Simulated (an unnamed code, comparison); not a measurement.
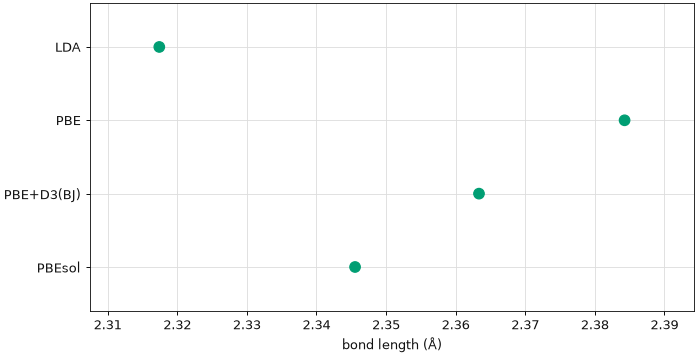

The plot gives the distance Cd–O of CdO (rock salt), space group Fm-3m (No. 225) by several levels of theory; the measured value is left out.

Method: density functional and related methods for the ideal system with static nuclei, beside a published experiment (unnamed code).

- measurement temperature: 300 K

The measurement: Cd K-edge EXAFS; solid-state reaction powder diluted in BN.

Settings: LDA: 420 eV, k mesh 16×16×16, own relaxed cell; PBE: 420 eV, k mesh 16×16×16, own relaxed cell; PBE+D3(BJ): 420 eV, k mesh 16×16×16, own relaxed cell; PBEsol: 420 eV, k mesh 16×16×16, own relaxed cell.

> Where does the measured value lie?

The measured value is 2.347 ± 0.007 Å. Nearest: PBEsol. From nearest to farthest: PBEsol 2.346 (−0.1 %); PBE+D3(BJ) 2.363 (+0.7 %); LDA 2.317 (−1.3 %); PBE 2.384 (+1.6 %) (values in Å). The measurement lies within the span of the levels.

Note: about the measurement: EXAFS fit distance at ambient temperature, includes thermal motion; third cumulant fitted; about the measurement and the calculation: same first-neighbour distance; EXAFS value at 300 K includes thermal motion, computed one is static; runs made as convergence tests (coarser mesh, lower cutoff, thinner slab) are left out here.

Notes kept with the whole set of runs made for this paper; some concern runs or levels that aren't shown here:
- Warning in the output of PBE, cutoff lowered to 240 eV probe on 6×6×6, PBE, cutoff lowered to 240 eV relax on 16×16×16, PBE, cutoff lowered to 240 eV tightm on 16×16×16: Warning: basis.ecutwfc = 240 eV is below the records' recommended 420 eV, and the density's cutoff is lower with it unless basis.ecutrho_ratio is high enough to keep the records' density cutoff: compare with a run at a higher cutoff
- The levels marked 'coarse k mesh' or 'cutoff lowered' are unconverged on purpose, to show what the saving costs.
- The runs used are flagged as follows: the cutoff lies below the one recommended for the datasets (PBE, cutoff lowered to 240 eV probe on 6×6×6, PBE, cutoff lowered to 240 eV relax on 16×16×16, PBE, cutoff lowered to 240 eV tightm on 16×16×16).
- The levels differ in their occupations: smearing of 0.15 eV for PBE, coarse k mesh, PBE, cutoff lowered to 240 eV, LDA, PBE, PBEsol; smearing of 0.1 eV for PBE+D3(BJ).

Wall times with 2 atoms in the input, where recorded: PBEsol single point, 0.76 s; LDA single point, 0.81 s; PBE single point (2 runs), 0.69 to 0.94 s each; PBEsol cell relaxation (2 runs), 11 to 14 s each; PBE cell relaxation (5 runs), 2.2 to 24 s each; PBE+D3(BJ) cell relaxation, 18 s; LDA cell relaxation (2 runs), 17 to 30 s each. They ran on one thread of AMD EPYC 9R45 (Zen 5) or Arm Neoverse V1 (where recorded). Launch command: `dft run input.yaml --threads 1 --pin off --max-ram 2560MiB --backend cpu --events-out ev --progress --plain --runs-dir out`. Each time covers all that its run computed. Some hosts were shared, so the times are rough. The unnamed code was a development build.
